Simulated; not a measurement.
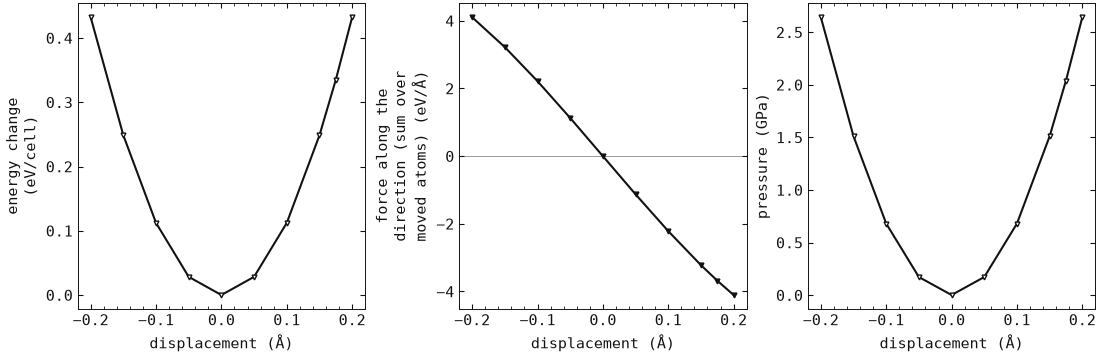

Figure. Energy change, force along the direction (sum over moved atoms) and pressure against displacement for MoS₂, space group P-3m1 (No. 164).

The points at displacement −0.15, −0.05, 0.1 and 0.2 follow from computed ones by symmetry.

The energy rises on both sides of the starting structure, which is therefore the lowest of these points. The energy change is 0.4323 eV/cell at displacement −0.200 Å and 0.4323 eV/cell at 0.200 Å; the lowest computed point is at displacement 0.000 Å (0.0000 eV/cell). The force along the direction (sum over moved atoms) falls from 4.11 eV/Å at displacement −0.200 Å to −4.11 eV/Å at 0.200 Å, and changes sign near 0.000 Å. The pressure goes from 2.642 GPa at displacement −0.200 Å to 2.642 GPa at 0.200 Å, not monotonically, with a low of 0.001 GPa at 0.000 Å. The harmonic force constant k (E = k x²/2 near the start) is 22.7 eV/Å².

Computed with an electronic-structure code: all atoms of one element of a crystal moved along a line, all else fixed, by plane-wave density functional theory with PAW datasets, free energies less that of the undisturbed cell, pressure positive in compression; scalar-relativistic. Level: r2SCAN, no spin polarisation.

- wave cutoff: 500 eV
- k mesh: 18×18×8
- occupations: Gaussian
- smearing width: 0.15 eV
- k shift: (0, 0, 0) (mesh steps)
- start: relaxed
- moved element: S
- direction: (0, 0, 1) (Cartesian unit vector)

The given structure:
```
CELL_PARAMETERS angstrom
3.22624 0.00000 0.00000
-1.61312 2.79400 0.00000
0.00000 0.00000 6.27376
ATOMIC_POSITIONS crystal
Mo 0.00000 0.00000 0.50000
S 0.33333 0.66667 0.25340
S 0.66667 0.33333 0.74660
```

Cost: 6 of the runs behind this (r2SCAN single point; inputs of 3 atoms) needed 72 s to 2.1 min of wall time each (median 89 s), on one thread of Intel Xeon at 2.5 GHz (Skylake/Cascade Lake). Launch command: `dft run input.yaml --threads 1 --pin off --max-ram 2560MiB --backend cpu --events-out ev --progress --plain --runs-dir out`. The hosts were shared, so the times are rough. The program was a development build.
